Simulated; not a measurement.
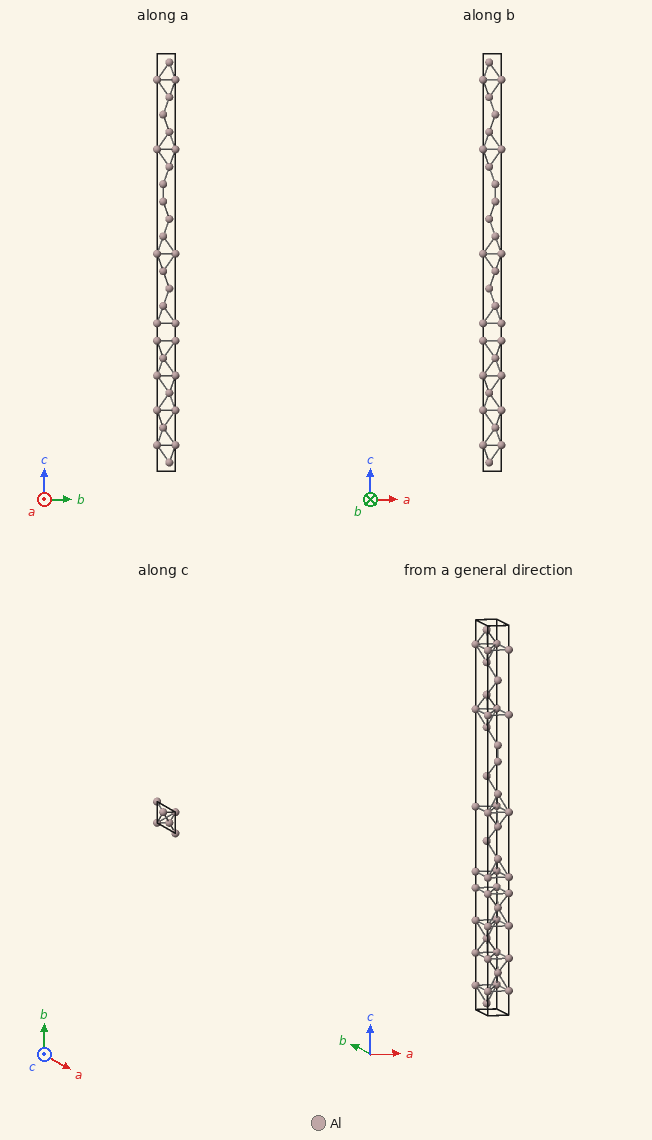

Crystal structure, ball-and-stick style, seen along the a axis, along the b axis, along the c axis and from a general direction. The conventional unit cell is drawn as a box.

Size of the cell: a = 2.82 Å, b = 2.82 Å, c = 55.57 Å, α = 90.00°, β = 90.00°, γ = 120.00°.

Bonding distances used: Al–Al up to 2.95 Å (cut-off distances).

Determine the atoms per cell.

24 (aluminium), counting shared atoms by their share.

Which of the Bravais lattices applies?

Rhombohedral (trigonal R) lattice; the crystal system is trigonal.

How do the bonded atoms link up through the crystal?

The bonds build a three-dimensional framework.

Its origin is a structure listed in the Materials Project. The cell was then strained or its atoms displaced on purpose. The program was used for an electronic-structure calculation on it.

At this level of theory the run's own cell isn't at rest (force components up to 2.4 eV/Å), so its distances can differ from those at equilibrium, the more so the softer the solid.

The r2SCAN single point behind this (8 atoms in its input) took 74 s of wall time on 2 threads of Intel Xeon Platinum 8259CL (Skylake/Cascade Lake), with a peak memory of 1.3 GiB. The host was shared, so the time is rough. The program was a development build.
